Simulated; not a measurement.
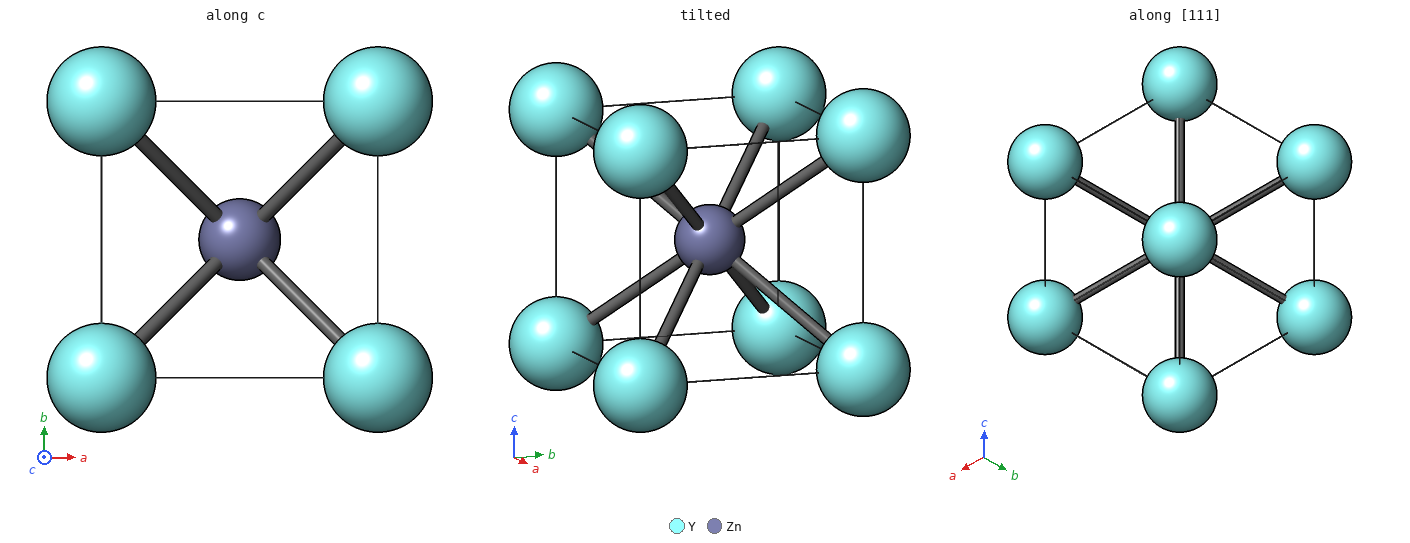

An orthographic ball-and-stick view of the structure, along the c axis, slightly off an axis and along [111]. The edges of the conventional unit cell are marked.

The cell is given by a = 3.579 Å, b = 3.579 Å, c = 3.579 Å, α = 90.00°, β = 90.00°, γ = 90.00°.

Q: Count the atoms and give the formula.

A: YZn. The cell holds 1 Y, 1 Zn, counting shared atoms by their share.

Q: Which space group does it belong to?

A: Pm-3m (No. 221), with Y on 1a and Zn on 1b.

Q: Is the bonded network molecular, chain-like, layered or three-dimensional?

A: The bonds build a three-dimensional framework.

The model was built from a structure as deposited in the Crystallography Open Database. Earlier steps of the study may have refined or changed the cell and positions. A calculation with the program used it as input.

The PBE single point behind this (2 atoms in its input) needed 18 s (wall time) on one thread of Arm Neoverse V1. The host was shared with other jobs. The program was a development build.
